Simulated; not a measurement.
# Sn$_{2}$S$_{3}$: what the fields show

The calculation's input:

```
crystal:
  lattice:
    - [9.11779358, 0.0, 0.0]
    - [0.0, 3.76347324, 0.0]
    - [0.0, 0.0, 14.47365181]
  atoms:
    - { symbol: Sn, position: [0.34082655, 0.75, 0.55098051] }
    - { symbol: Sn, position: [0.65917345, 0.25, 0.44901949] }
    - { symbol: Sn, position: [0.84082655, 0.75, 0.94901949] }
    - { symbol: Sn, position: [0.15917345, 0.25, 0.05098051] }
    - { symbol: Sn, position: [0.9699624, 0.75, 0.33553696] }
    - { symbol: Sn, position: [0.0300376, 0.25, 0.66446304] }
    - { symbol: Sn, position: [0.4699624, 0.75, 0.16446304] }
    - { symbol: Sn, position: [0.5300376, 0.25, 0.83553696] }
    - { symbol: S, position: [0.47918754, 0.75, 0.3960156] }
    - { symbol: S, position: [0.52081246, 0.25, 0.6039844] }
    - { symbol: S, position: [0.97918754, 0.75, 0.1039844] }
    - { symbol: S, position: [0.02081246, 0.25, 0.8960156] }
    - { symbol: S, position: [0.83279959, 0.75, 0.50174614] }
    - { symbol: S, position: [0.16720041, 0.25, 0.49825386] }
    - { symbol: S, position: [0.33279959, 0.75, 0.99825386] }
    - { symbol: S, position: [0.66720041, 0.25, 0.00174614] }
    - { symbol: S, position: [0.21970132, 0.75, 0.70752498] }
    - { symbol: S, position: [0.78029868, 0.25, 0.29247502] }
    - { symbol: S, position: [0.71970132, 0.75, 0.79247502] }
    - { symbol: S, position: [0.28029868, 0.25, 0.20752498] }
kpoints:
  mp_grid: { grid: [4, 8, 2] }
scf:
  occupations: { method: fermi_dirac, width: 0.05 }
hamiltonian:
  xc: pbe
  pseudopotentials: { kind: paw, frozen_core: stored }
output:
  forces: true
  stress: true
  populations: true
  efg: { quadrupole_moments_barn: { Sn: -0.132, S: -0.0694 } }
  write_density: true
  write_potential: true
  elf: true
  volumetric_format: npy
```

Launched as:

```sh
dft run input.yaml --threads 1 --pin off --max-ram 3072MiB --backend cpu --events-out ev --progress --plain --runs-dir out
```

Below, planes, directions and counts refer to the conventional cell (a = 9.12 Å, b = 3.76 Å, c = 14.47 Å, α = 90.00°, β = 90.00°, γ = 90.00°).

Space group Pnma; a structure from a database of computed crystals, not necessarily the ambient phase.

Method: DFT, PBE, plane-wave PAW, default files, scalar-relativistic, frozen cores.

In a PAW calculation such maps are meaningful between the atoms, not at the nuclei.

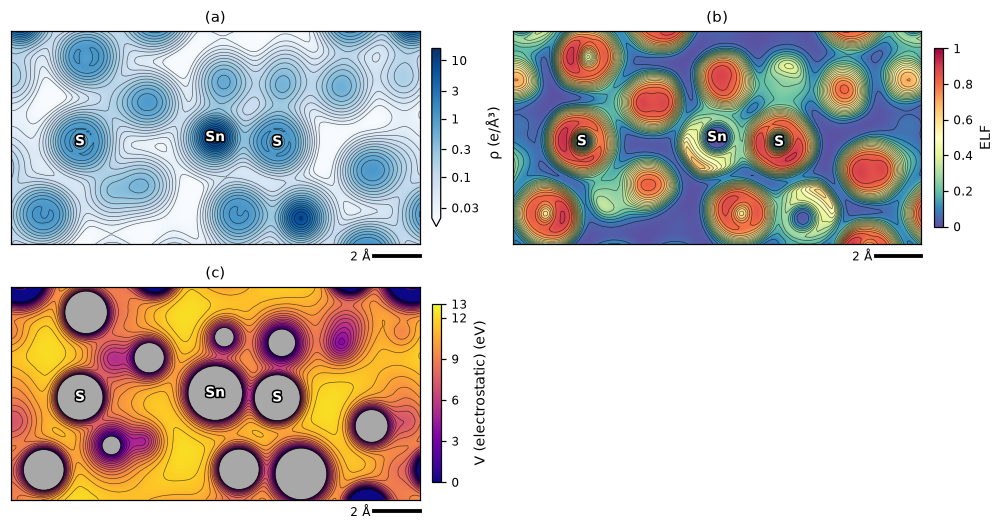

Figure 1. (a) valence electron density; (b) ELF; (c) electrostatic potential (local pseudopotential plus Hartree) felt by an electron on the (111) plane of the conventional cell. Grey discs cover the atomic cores in the potential map.

Describe what can be read from this map.

Atoms in the plane: Sn and S. Atoms just off the plane (Sn, 0.4 Å away and S, 0.4 Å away) can leave unmarked features too. Sn–S (2.71 Å): ρ at the midpoint is about 0.34 e/Å³; the ELF peaks at about 0.90 in the valence shell of S, 0.8 Å from its nucleus, and drops to about 0.25 between the two atoms. Between the atoms the lowest density in this plane is 0.01 e/Å³. The ELF also peaks beside S, away from the bonds: lone-pair regions. Outside the cores the potential energy rises away from the atoms and is highest about 2.2 Å from the nearest atoms; its zero is arbitrary.

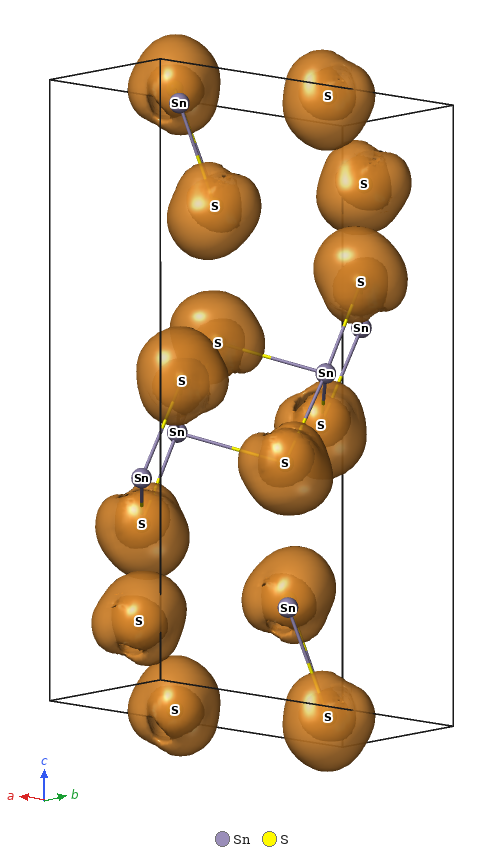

Figure 2. Isosurface of the electron localisation function at 0.8 (orange), seen at an oblique angle. Only the valence region is drawn (cores and ρ < 0.01 e/Å³ removed). Sticks mark near contacts.

Describe the localisation domains.

The surface consists of twelve regions wrapped around S (the valence shell of each), counted in one cell of 20 atoms. Regions shared between cells count once. Profiles from the grid: Sn–S (2.52 Å): the ELF peaks at about 0.85 in the valence shell of S, 0.9 Å from its nucleus, and is about 0.55 at the midpoint. Sn–S (2.57 Å): the ELF peaks at about 0.85 in the valence shell of S, 0.8 Å from its nucleus, and is about 0.55 at the midpoint.

The run behind this (20 atoms in its input) took 3 min of wall time on one thread of Intel Xeon Platinum 8259CL (Skylake/Cascade Lake), with a peak memory of 1.4 GiB. The host was shared with other jobs. The program was a development build.
